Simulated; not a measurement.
## Energy of Ni along a strain of the cell

System: Ni (P6₃/mmc, 2 atoms in the cell).
Method: Kohn-Sham DFT of a periodic cell, PBEsol, all-electron LAPW, scalar-relativistic, spin-polarised.

The 5 runs differ only in the geometry, by a strain of the cell at fixed fractional positions. Against run 3, the strain is εxx = η and εyy = η. The structure derives from a Materials Project entry.

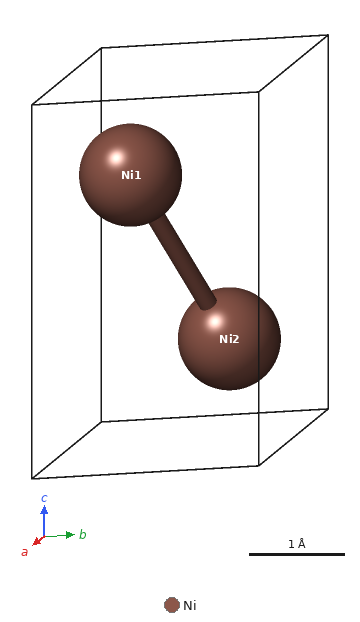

Figure 1. The structure of run 3 (ball-and-stick view of the cell of the calculation, seen slightly off an axis; atoms are numbered from 1 in the order of the input).

**Input of run 3**
```yaml
crystal:
  lattice:
    - [2.4480228978, 0.0, 0.0]
    - [-1.2240114489, 2.1200500186, 0.0]
    - [0.0, 0.0, 4.07280757]
  atoms:
    - { symbol: Ni, position: [0.6666666667, 0.3333333333, 0.75], spin: 1.0 }
    - { symbol: Ni, position: [0.3333333333, 0.6666666667, 0.25], spin: 1.0 }
kpoints:
  mp_grid: { grid: [12, 12, 7] }
scf:
  occupations: { method: fermi_dirac, width: 0.05 }
hamiltonian:
  xc: pbesol
  pseudopotentials: { kind: all_electron, lapw: { basis_error: 0.001 } }
magnetization:
  spin_polarized: true
output:
  forces: true
  stress: true
  eigenvalues: true
```

Command:
```bash
dft run input.yaml --threads 2 --pin off --max-ram 6144MiB --backend cpu --events-out ev --progress --plain --runs-dir out
```

Lattice vectors (Å) and fractional positions of run 3:
```
   2.448023    0.000000    0.000000
  -1.224011    2.120050    0.000000
   0.000000    0.000000    4.072808
Ni  0.666667  0.333333  0.750000
Ni  0.333333  0.666667  0.250000
```

Run 2 differs from it as follows:
```diff
-    - [2.4480228978, 0.0, 0.0]
-    - [-1.2240114489, 2.1200500186, 0.0]
+    - [2.3990624398, 0.0, 0.0]
+    - [-1.1995312199, 2.0776490182, 0.0]
```

**Results, with one run withheld**

```csv
run,strain parameter η (%),"free energy per atom, from the lowest run given (meV)",pressure (GPa)
1,−4.0000,54.27,18.67
2,−2.0000,?,?
3,0.0000,0.00,−3.04
4,2.0000,17.42,−10.69
5,4.0000,57.17,−16.70
```

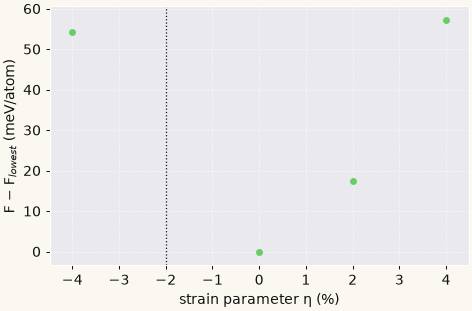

Figure 2. Free energy per atom of the runs given; the dotted line marks run 2.

What should run 2 give?

A quadratic polynomial in the coordinate, fitted to the 4 runs given, misses them by at most 1.61 meV per atom. With x = η − 0.5000, it reads F = 2.293 + 3.8827 x + 3.4197 x² (meV per atom). At run 2 it gives 13.96 meV per atom, and the run itself gives 10.22. The fit has its minimum at η = −0.0677 %. So low a polynomial doesn't follow these energies more closely.

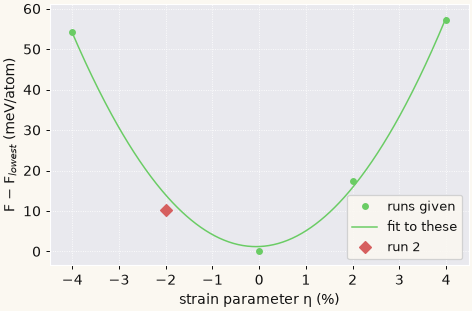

Figure 3. The fit and the withheld run.

**Output, shortened to warnings, some set-up lines, iterations and results (run 2)**
```
Basis set: ecut = 338.16300097167937 eV, 301 PW (Γ), exchange–correlation at level 2
Symmetry: 24 space group operations
k-points: 76 of 1008
Initial density: superposition of atomic densities (chi_scale 0.1, normalization cell)
[...]
SCF iter   1: F=—  HF=-82696.158332 eV  |F-HF|=—  |Δ(HF+E_count)|=         —  Δρ=1.76e-2 (↑1.71e-2 ↓1.76e-2)  dr2=8.14e-3  dr2_m=5.40e-2  M=1.345 μB ∫|m|=1.421 μB  β_m=0.30  …
SCF iter   2: F=—  HF=-82696.169232 eV  |F-HF|=—  |Δ(HF+E_count)|=   1.09e-2  Δρ=1.33e-2 (↑1.28e-2 ↓1.33e-2)  dr2=5.46e-3  dr2_m=3.04e-2  M=1.312 μB ∫|m|=1.405 μB  β_m=0.65  …
SCF iter   3: F=—  HF=-82696.187198 eV  |F-HF|=—  |Δ(HF+E_count)|=   1.80e-2  Δρ=1.73e-3 (↑1.01e-3 ↓1.73e-3)  dr2=4.74e-4  dr2_m=1.04e-4  M=1.243 μB ∫|m|=1.391 μB  β_m=0.47  …
SCF iter   4: F=—  HF=-82696.181134 eV  |F-HF|=—  |Δ(HF+E_count)|=         —  Δρ=4.05e-4 (↑3.54e-4 ↓4.05e-4)  dr2=6.51e-5  dr2_m=7.67e-6  M=1.235 μB ∫|m|=1.382 μB  β_m=0.67  …
SCF iter   5: F=—  HF=-82696.181123 eV  |F-HF|=—  |Δ(HF+E_count)|=   1.16e-5  Δρ=1.41e-4 (↑1.12e-4 ↓1.41e-4)  dr2=6.10e-6  dr2_m=1.01e-6  M=1.237 μB ∫|m|=1.385 μB  β_m=0.83  …
SCF iter   6: F=—  HF=-82696.181147 eV  |F-HF|=—  |Δ(HF+E_count)|=   2.37e-5  Δρ=2.08e-5 (↑1.60e-5 ↓2.08e-5)  dr2=8.08e-9  dr2_m=5.86e-8  M=1.237 μB ∫|m|=1.387 μB  β_m=0.92  …
SCF iter   7: F=—  HF=-82696.181148 eV  |F-HF|=—  |Δ(HF+E_count)|=   1.45e-6  Δρ=1.95e-6 (↑1.95e-6 ↓1.44e-6)  dr2=5.55e-10  dr2_m=3.12e-10  M=1.237 μB ∫|m|=1.387 μB  β_m=0.96 …
SCF iter   8: F=-82696.181148 eV  HF=-82696.181148 eV  |F-HF|=5.68e-10  |Δ(HF+E_count)|=   6.98e-9  Δρ=7.13e-7 (↑4.37e-7 ↓7.13e-7)  dr2=1.03e-10  dr2_m=3.68e-11  M=1.237 μB …
SCF 1 converged in 8 iterations: F = -82696.181148 eV  dr2 = 1.03e-10
SCF converged after 8 iterations
Magnetization: 1.2372 μB (18.6186 up, 17.3814 down)
Absolute magnetization: 1.3872 μB (∫|ρ↑−ρ↓|)
Spin contamination: 0.0108 ħ² per cell (⟨S²⟩ above its minimum at these occupations)
Per-site moments (μB) at R_I (Å): [(0.6419626302450094, 1.1995312020452564), (0.6419626302450094, 1.1995312020452564)]
Free energy (F): -82696.181148 eV
Harris-Foulkes:  -82696.181148 eV  (|F-HF|=5.68e-10)
Internal energy: -82696.148026 eV  (E = F + TS)
E sigma→0 (E₀):  -82696.164587 eV
Entropy (-TS):   -0.033122 eV (-16.561 meV/atom)
Fermi energy:    19.778272 eV
--- Per-component energies (eV) ---
  E_band       = -513.754276
  E_kinetic    = 84013.818578
  E_xc         = -3391.652974
  E_electrostatic = -163318.313630  (all electrons and nuclei)
  E_smearing   = -0.033122  (= −TS)
  E_closure    = 0.000000  (closes the sum)
  E_atoms      = -82680.690889  (free atoms, spherical and without spin; not in F)
  Σ components = -82696.181148   (vs F -82696.181148, Δ=0.00e0)
  Basis errors (estimates in eV, not in F): energy 2.5e-4 per atom: plane waves 2.2e-4 (1.1e-4 summed), levels above the bands 6.6e-88, relativity 1.5e-8, radial functions 3.4e-5, core shells 6.9e-10; eigenvalues (radial functions only) 5.9e-7; not estimated: angular momenta, meshes, grids; target …
--- Forces (eV/Å), atoms counted from 1 ---
  atom   1  Ni    -0.00000000     0.00000000    -0.00000000
  atom   2  Ni    -0.00000000    -0.00000000     0.00000000
  max |Σ_I F_I| component: 1.39e-17 eV/Å
--- Stress (GPa, compression-positive) ---
       10.064015      -0.000000      -0.000000
       -0.000000      10.064015      -0.000000
       -0.000000      -0.000000      -0.337237
  P = ⅓ Tr σ = 6.5969 GPa (65.969 kbar)
```

Timing: 5 timed runs behind this (PBEsol single point; inputs of 2 atoms) needed 21 to 25 s of wall time each (median 22 s), on 2 threads of Arm Neoverse V1. The hosts were shared, so the times are rough. The program was a development build.
